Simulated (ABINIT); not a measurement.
## Run report: MoW, geometry relaxation (part 1 of 3)

System: MoW (2 atoms in the cell).
Method: Kohn-Sham DFT of a periodic cell, LDA, JTH PAW LDA v2.0, no spin polarisation (ABINIT 10.8.3).

The structure derives from a Materials Project entry.

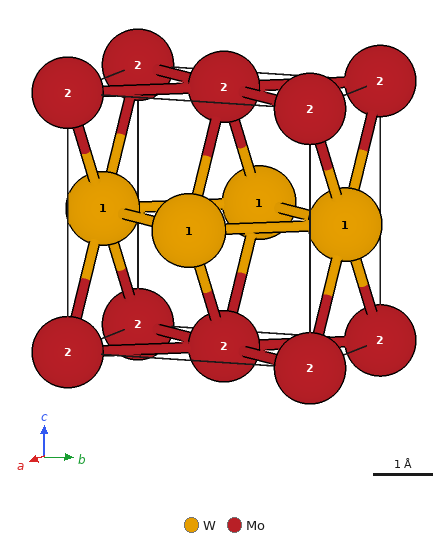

Figure 1. The input geometry (ball-and-stick view of the cell 2 times as large as that of the calculation, set on its symmetry axes, seen slightly off an axis; atoms are numbered from 1 in the order of the input). An atom can appear more than once, as a periodic image. Near neighbours in the periodic cell (some may lie outside the picture): W has 4 Mo at 2.74 Å and 4 W at 2.74 Å; Mo has 4 Mo at 2.74 Å and 4 W at 2.74 Å.

Key numbers:

| quantity | value |
| --- | --- |
| outcome | converged |
| space group (tolerance 0.01 Å) | Cmmm (65) |
| electrons treated | 28 |
| free energy | −3765.8842 eV |
| gap on the k-point mesh | none (metallic) |
| pressure | 0.00 GPa |
| final volume | 30.52 Å³ |
| largest force (length of the vector) at the end | under 0.001 eV/Å |
| final cell | a = 2.705 Å, b = 2.705 Å, c = 4.421 Å, α = 90.00°, β = 90.00°, γ = 109.37° |
| hardware | 1 thread of AMD EPYC (Zen 5), 64 GiB of memory available, shared host |
| wall time | 1.9 min |
| peak memory | 0.14 GiB |

Remarks:

Spin–orbit coupling is left out, which matters for W.

Input file:
```
pp_dirpath "./"
pseudos "W.LDA_PW-JTH.xml, Mo.LDA_PW-JTH.xml"

acell 5.1704742626 5.1704742626 8.478433968
rprim
     0.5772027139    -0.8166008983     0.0000000000
     0.5772027139     0.8166008983     0.0000000000
     0.0000000000     0.0000000000     1.0000000000
ntypat 2
znucl 74 42
natom 2
typat 1 2
xred
     0.5000000000     0.5000000000     0.5000000000
     0.0000000000     0.0000000000     0.0000000000
chkprim 0
chksymtnons 0
tolsym 1.0e-6

ecut 16.0
pawecutdg 32.0
pawovlp -1

kptopt 1
ngkpt 10 10 6
nshiftk 1
shiftk 0.0 0.0 0.0

ixc 7

nband 18
occopt 3
tsmear 0.00183747

nstep 100
tolvrs 1.0e-9

iomode 3
prtwf 0
prtden 0
prteig 0
prtebands 0
enunit 1

ionmov 2
ntime 60
tolmxf 0.0002
optcell 2
dilatmx 1.08
ecutsm 0.5
```

Launched with:
```bash
abinit run.abi > log 2>&1
```

What the program printed:
```
.Version 10.8.3 of ABINIT
 Symmetries : space group Cm m m (# 65); Bravais oC (1-face-center ortho.)
================================================================================
 Values of the parameters that define the memory need of the present run
     intxc =       0    ionmov =       2      iscf =      17    lmnmax =      18
     lnmax =       6     mgfft =      36  mpssoang =       3    mqgrid =    3001
     natom =       2  nloc_mem =       2    nspden =       1   nspinor =       1
    nsppol =       1      nsym =       8    n1xccc =       1    ntypat =       2
    occopt =       3   xclevel =       1
       mpw =         840          nfft =       20736          nkpt =         124
 PAW method is used; the additional fine FFT grid is defined by:
   mgfftf=        48    nfftf =     43200
================================================================================
================================================================================

--------------------------------------------------------------------------------
------------- Echo of variables that govern the present computation ------------
--------------------------------------------------------------------------------
 -outvars: echo values of preprocessed input variables --------
            acell      5.1704742626E+00  5.1704742626E+00  8.4784339680E+00 Bohr
              amu      1.83850000E+02  9.59400000E+01
          chkprim           0
      chksymtnons           0
          dilatmx      1.08000000E+00
             ecut      1.60000000E+01 Hartree
           ecutsm      5.00000000E-01 Hartree
           enunit           1
           ionmov           2
                       outvar_i_n : Printing only first  50 k-points.
              ixc           7
                       outvar_i_n : Printing only first  50 k-points.
         kptrlatt       10    0    0      0   10    0      0    0    6
          kptrlen      5.08706038E+01
            natom           2
            nband          18
            ngfft          24      24      36
          ngfftdg          30      30      48
             nkpt         124
            nstep         100
             nsym           8
            ntime          60
           ntypat           2
                       prtocc : prtvol=0, do not print more k-points.
           occopt           3
          optcell           2
        pawecutdg      3.20000000E+01 Hartree
          pawovlp     -1.0000000000E+00
           prtden           0
        prtebands           0
           prteig           0
            prtwf           0
            rprim      5.7720271390E-01 -8.1660089830E-01  0.0000000000E+00
                       5.7720271390E-01  8.1660089830E-01  0.0000000000E+00
                       0.0000000000E+00  0.0000000000E+00  1.0000000000E+00
          spgroup          65
           tolmxf      2.00000000E-04
           tolsym      1.00000000E-06
           tolvrs      1.00000000E-09
           tsmear      1.83747000E-03 Hartree
            typat      1  2
           useylm           1
                       outvars : Printing only first  50 k-points.
           xangst      1.5792826990E+00  0.0000000000E+00  2.2432970185E+00
                       0.0000000000E+00  0.0000000000E+00  0.0000000000E+00
            xcart      2.9844117765E+00  0.0000000000E+00  4.2392169840E+00
                       0.0000000000E+00  0.0000000000E+00  0.0000000000E+00
             xred      5.0000000000E-01  5.0000000000E-01  5.0000000000E-01
                       0.0000000000E+00  0.0000000000E+00  0.0000000000E+00
            znucl       74.00000   42.00000

================================================================================

 chkinp: Checking input parameters for consistency.

================================================================================
== DATASET  1 ==================================================================

--- !DatasetInfo
iteration_state: {dtset: 1, }
dimensions: {natom: 2, nkpt: 124, mband: 18, nsppol: 1, nspinor: 1, nspden: 1, mpw: 840, }
cutoff_energies: {ecut:  16.0, pawecutdg:  32.0, }
electrons: {nelect:   2.80000000E+01, charge:   0.00000000E+00, occopt:   3.00000000E+00, tsmear:   1.83747000E-03, }
meta: {optdriver: 0, ionmov: 2, optcell: 2, iscf: 17, paral_kgb: 0, }
...

 Exchange-correlation functional for the present dataset will be:
  LDA: Perdew-Wang 92 LSD fit to Ceperley-Alder data - ixc=7
  J.P.Perdew and Y.Wang, PRB 45, 13244 (1992)

 Real(R)+Recip(G) space primitive vectors, cartesian coordinates (Bohr,Bohr^-1):
 R(1)=  2.9844118 -4.2222139  0.0000000  G(1)=  0.1675372 -0.1184213  0.0000000
 R(2)=  2.9844118  4.2222139  0.0000000  G(2)=  0.1675372  0.1184213  0.0000000
 R(3)=  0.0000000  0.0000000  8.4784340  G(3)=  0.0000000  0.0000000  0.1179463
 Unit cell volume ucvol=  2.1367052E+02 bohr^3
 Angles (23,13,12)=  9.00000000E+01  9.00000000E+01  1.09491928E+02 degrees

 Coarse grid specifications (used for wave-functions):

 getcut: wavevector=  0.0000  0.0000  0.0000  ngfft=  24  24  36
         ecut(hartree)=     18.662   => boxcut(ratio)=   2.18342

 Fine grid specifications (used for densities):

 getcut: wavevector=  0.0000  0.0000  0.0000  ngfft=  30  30  48
         ecut(hartree)=     37.325   => boxcut(ratio)=   2.05855

--- Pseudopotential description ------------------------------------------------
- pspini: atom type   1  psp file is ./W.LDA_PW-JTH.xml
 Pseudopotential format is: paw10
 basis_size (lnmax)=  6 (lmn_size= 18), orbitals=   0   0   1   1   2   2
 Spheres core radius: rc_sph= 2.41188978
 Shapefunction is BESSEL type: shapef(r,l)=aa(1,l)*jl(q(1,l)*r)+aa(2,l)*jl(q(2,l)*r)
 Radius for shape functions =  2.10354610
 Compensation charge density is not taken into account in XC energy/potential

- pspini: atom type   2  psp file is ./Mo.LDA_PW-JTH.xml
 Pseudopotential format is: paw10
 basis_size (lnmax)=  6 (lmn_size= 18), orbitals=   0   0   1   1   2   2
 Spheres core radius: rc_sph= 2.20740211
 Shapefunction is SIN type: shapef(r)=[sin(pi*r/rshp)/(pi*r/rshp)]**2
 Radius for shape functions =  1.91008465
 Compensation charge density is not taken into account in XC energy/potential

   2.05604079E+03                                ecore*ucvol(ha*bohr**3)
--------------------------------------------------------------------------------

================================================================================

=== [ionmov= 2] Broyden-Fletcher-Goldfarb-Shanno method (forces)
================================================================================

--- Iteration: ( 1/60) Internal Cycle: (1/1)
--------------------------------------------------------------------------------

---SELF-CONSISTENT-FIELD CONVERGENCE--------------------------------------------

--- !BeginCycle
iteration_state: {dtset: 1, itime: 1, icycle: 1, }
solver: {iscf: 17, nstep: 100, nline: 4, wfoptalg: 10, }
tolerances: {tolvrs: 1.00E-09, }
...

     iter   Etot(hartree)      deltaE(h)  residm     nres2
 ETOT  1  -135.13812901048    -1.351E+02 7.558E+00 8.435E+00
 ETOT  2  -138.43862507607    -3.300E+00 8.371E-02 9.173E+00
 ETOT  3  -138.40120807734     3.742E-02 5.457E-02 2.528E+00
 ETOT  4  -138.39812510720     3.083E-03 1.771E-02 1.609E+00
 ETOT  5  -138.39171524001     6.410E-03 7.443E-03 1.125E-02
 ETOT  6  -138.39224556276    -5.303E-04 3.368E-03 2.388E-03
 ETOT  7  -138.39224223416     3.329E-06 2.540E-03 1.397E-04
 ETOT  8  -138.39224204621     1.879E-07 3.028E-03 5.983E-06
 ETOT  9  -138.39224204378     2.422E-09 1.752E-03 6.187E-07
 ETOT 10  -138.39224204339     3.903E-10 1.211E-03 7.198E-08
 ETOT 11  -138.39224204320     1.943E-10 1.359E-03 1.018E-09
 ETOT 12  -138.39224204321    -1.251E-11 6.121E-04 2.652E-10

 At SCF step   12       nres2   =  2.65E-10 < tolvrs=  1.00E-09 =>converged.

 Cartesian components of stress tensor (hartree/bohr^3)
  sigma(1 1)=  3.30302184E-04  sigma(3 2)=  0.00000000E+00
  sigma(2 2)=  3.63059356E-04  sigma(3 1)=  0.00000000E+00
  sigma(3 3)=  3.90148768E-04  sigma(2 1)=  0.00000000E+00

--- !ResultsGS
iteration_state: {dtset: 1, itime: 1, icycle: 1, }
comment   : Summary of ground state results
lattice_vectors:
- [  2.9844118,  -4.2222139,   0.0000000, ]
- [  2.9844118,   4.2222139,   0.0000000, ]
- [  0.0000000,   0.0000000,   8.4784340, ]
lattice_lengths: [   5.17047,    5.17047,    8.47843, ]
lattice_angles: [ 90.000,  90.000, 109.492, ] # degrees, (23, 13, 12)
lattice_volume:   2.1367052E+02
convergence: {deltae: -1.251E-11, res2:  2.652E-10, residm:  6.121E-04, diffor: null, }
etotal    :  -1.38392242E+02
entropy   :   0.00000000E+00
fermie    :   4.24735625E-01
cartesian_stress_tensor: # hartree/bohr^3
- [  3.30302184E-04,   0.00000000E+00,   0.00000000E+00, ]
- [  0.00000000E+00,   3.63059356E-04,   0.00000000E+00, ]
- [  0.00000000E+00,   0.00000000E+00,   3.90148768E-04, ]
pressure_GPa:  -1.0626E+01
xred      :
- [  5.0000E-01,   5.0000E-01,   5.0000E-01,  W]
- [  0.0000E+00,   0.0000E+00,   0.0000E+00, Mo]
cartesian_forces: # hartree/bohr
- [ -0.00000000E+00,  -0.00000000E+00,  -0.00000000E+00, ]
- [ -0.00000000E+00,  -0.00000000E+00,  -0.00000000E+00, ]
force_length_stats: {min:   0.00000000E+00, max:   0.00000000E+00, mean:   0.00000000E+00, }
...

 Integrated electronic density in atomic spheres:
 ------------------------------------------------
 Atom  Sphere_radius  Integrated_density
    1        2.41189         11.75346748
    2        2.20740         11.29614598

---OUTPUT-----------------------------------------------------------------------

 Cartesian coordinates (xcart) [bohr]
  2.98441177652282E+00  0.00000000000000E+00  4.23921698400000E+00
  0.00000000000000E+00  0.00000000000000E+00  0.00000000000000E+00
 Reduced coordinates (xred)
  5.00000000000000E-01  5.00000000000000E-01  5.00000000000000E-01
  0.00000000000000E+00  0.00000000000000E+00  0.00000000000000E+00
 Cartesian forces (fcart) [Ha/bohr]; max,rms= 0.00000E+00 0.00000E+00 (free atoms)
 -0.00000000000000E+00 -0.00000000000000E+00 -0.00000000000000E+00
 -0.00000000000000E+00 -0.00000000000000E+00 -0.00000000000000E+00
 Gradient of E wrt nuclear positions in reduced coordinates (gred)
  0.00000000000000E+00  0.00000000000000E+00  0.00000000000000E+00
  0.00000000000000E+00  0.00000000000000E+00  0.00000000000000E+00
 Scale of Primitive Cell (acell) [bohr]
  5.17047426260000E+00  5.17047426260000E+00  8.47843396800000E+00
 Real space primitive translations (rprimd) [bohr]
  2.98441177652282E+00 -4.22221392747619E+00  0.00000000000000E+00
  2.98441177652282E+00  4.22221392747619E+00  0.00000000000000E+00
  0.00000000000000E+00  0.00000000000000E+00  8.47843396800000E+00
 Unitary Cell Volume (ucvol) [Bohr^3]=  2.13670524869717E+02
 Angles (23,13,12)= [degrees]
  9.00000000000000E+01  9.00000000000000E+01  1.09491928022878E+02
 Lengths [Bohr]
  5.17047426269796E+00  5.17047426269796E+00  8.47843396800000E+00
 Stress tensor in cartesian coordinates (strten) [Ha/bohr^3]
  3.30302183960851E-04  0.00000000000000E+00  0.00000000000000E+00
  0.00000000000000E+00  3.63059355828463E-04  0.00000000000000E+00
  0.00000000000000E+00  0.00000000000000E+00  3.90148768403084E-04
 Total energy (etotal) [Ha]= -1.38392242043213E+02

--- Iteration: ( 2/60) Internal Cycle: (1/1)
--------------------------------------------------------------------------------

---SELF-CONSISTENT-FIELD CONVERGENCE--------------------------------------------

--- !BeginCycle
iteration_state: {dtset: 1, itime: 2, icycle: 1, }
solver: {iscf: 17, nstep: 100, nline: 4, wfoptalg: 10, }
tolerances: {tolvrs: 1.00E-09, }
...

     iter   Etot(hartree)      deltaE(h)  residm     nres2
 ETOT  1  -138.40026917021    -1.384E+02 5.840E+07 2.927E+00
 ETOT  2  -138.39472744600     5.542E-03 1.033E+04 5.699E-01
 ETOT  3  -138.39525366783    -5.262E-04 1.815E+03 5.563E-01
 ETOT  4  -138.39368739774     1.566E-03 9.548E+01 4.284E-02
 ETOT  5  -138.39366151527     2.588E-05 3.185E+01 4.418E-04
 ETOT  6  -138.39366724362    -5.728E-06 1.464E+00 1.264E-05
 ETOT  7  -138.39366734854    -1.049E-07 1.567E-01 5.853E-07
 ETOT  8  -138.39366735133    -2.781E-09 2.757E-01 1.806E-08
 ETOT  9  -138.39366735142    -9.493E-11 6.438E-02 5.104E-09
 ETOT 10  -138.39366735141     7.020E-12 2.098E-02 1.366E-10

 At SCF step   10       nres2   =  1.37E-10 < tolvrs=  1.00E-09 =>converged.

 Cartesian components of stress tensor (hartree/bohr^3)
  sigma(1 1)=  2.42855136E-05  sigma(3 2)=  0.00000000E+00
  sigma(2 2)=  4.11513921E-05  sigma(3 1)=  0.00000000E+00
  sigma(3 3)=  6.08247540E-05  sigma(2 1)=  0.00000000E+00

--- !ResultsGS
iteration_state: {dtset: 1, itime: 2, icycle: 1, }
comment   : Summary of ground state results
lattice_vectors:
- [  2.9548390,  -4.1762265,   0.0000000, ]
- [  2.9548390,   4.1762265,   0.0000000, ]
- [  0.0000000,   0.0000000,   8.3791985, ]
lattice_lengths: [   5.11585,    5.11585,    8.37920, ]
lattice_angles: [ 90.000,  90.000, 109.438, ] # degrees, (23, 13, 12)
lattice_volume:   2.0679991E+02
convergence: {deltae:  7.020E-12, res2:  1.366E-10, residm:  2.098E-02, diffor: null, }
etotal    :  -1.38393667E+02
entropy   :   0.00000000E+00
fermie    :   4.43399844E-01
cartesian_stress_tensor: # hartree/bohr^3
- [  2.42855136E-05,   0.00000000E+00,   0.00000000E+00, ]
- [  0.00000000E+00,   4.11513921E-05,   0.00000000E+00, ]
- [  0.00000000E+00,   0.00000000E+00,   6.08247540E-05, ]
pressure_GPa:  -1.2382E+00
xred      :
- [  5.0000E-01,   5.0000E-01,   5.0000E-01,  W]
- [  0.0000E+00,   0.0000E+00,   0.0000E+00, Mo]
cartesian_forces: # hartree/bohr
- [ -0.00000000E+00,  -0.00000000E+00,  -0.00000000E+00, ]
- [ -0.00000000E+00,  -0.00000000E+00,  -0.00000000E+00, ]
force_length_stats: {min:   0.00000000E+00, max:   0.00000000E+00, mean:   0.00000000E+00, }
...

 Integrated electronic density in atomic spheres:
 ------------------------------------------------
 Atom  Sphere_radius  Integrated_density
    1        2.41189         11.81457572
    2        2.20740         11.33740960

---OUTPUT-----------------------------------------------------------------------

 Cartesian coordinates (xcart) [bohr]
  2.95483904469410E+00 -4.44089209850063E-16  4.18959922544097E+00
  0.00000000000000E+00  0.00000000000000E+00  0.00000000000000E+00
 Reduced coordinates (xred)
  5.00000000000000E-01  5.00000000000000E-01  5.00000000000000E-01
  0.00000000000000E+00  0.00000000000000E+00  0.00000000000000E+00
 Cartesian forces (fcart) [Ha/bohr]; max,rms= 0.00000E+00 0.00000E+00 (free atoms)
 -0.00000000000000E+00 -0.00000000000000E+00 -0.00000000000000E+00
 -0.00000000000000E+00 -0.00000000000000E+00 -0.00000000000000E+00
 Gradient of E wrt nuclear positions in reduced coordinates (gred)
  0.00000000000000E+00  0.00000000000000E+00  0.00000000000000E+00
  0.00000000000000E+00  0.00000000000000E+00  0.00000000000000E+00
 Scale of Primitive Cell (acell) [bohr]
  5.11585198715439E+00  5.11585198715439E+00  8.37919845088194E+00
 Real space primitive translations (rprimd) [bohr]
  2.95483904469410E+00 -4.17622649941581E+00  0.00000000000000E+00
  2.95483904469410E+00  4.17622649941581E+00  0.00000000000000E+00
  0.00000000000000E+00  0.00000000000000E+00  8.37919845088194E+00
 Unitary Cell Volume (ucvol) [Bohr^3]=  2.06799910174665E+02
 Angles (23,13,12)= [degrees]
  9.00000000000000E+01  9.00000000000000E+01  1.09438282815873E+02
 Lengths [Bohr]
  5.11585198715439E+00  5.11585198715439E+00  8.37919845088194E+00
 Stress tensor in cartesian coordinates (strten) [Ha/bohr^3]
  2.42855136198539E-05  0.00000000000000E+00  0.00000000000000E+00
  0.00000000000000E+00  4.11513921395323E-05  0.00000000000000E+00
  0.00000000000000E+00  0.00000000000000E+00  6.08247540152887E-05
 Total energy (etotal) [Ha]= -1.38393667351413E+02

 Difference of energy with previous step (new-old):
           Absolute (Ha)=-1.42531E-03
           Relative     =-1.02990E-05

--- Iteration: ( 3/60) Internal Cycle: (1/1)
--------------------------------------------------------------------------------

---SELF-CONSISTENT-FIELD CONVERGENCE--------------------------------------------

--- !BeginCycle
iteration_state: {dtset: 1, itime: 3, icycle: 1, }
solver: {iscf: 17, nstep: 100, nline: 4, wfoptalg: 10, }
tolerances: {tolvrs: 1.00E-09, }
...
```
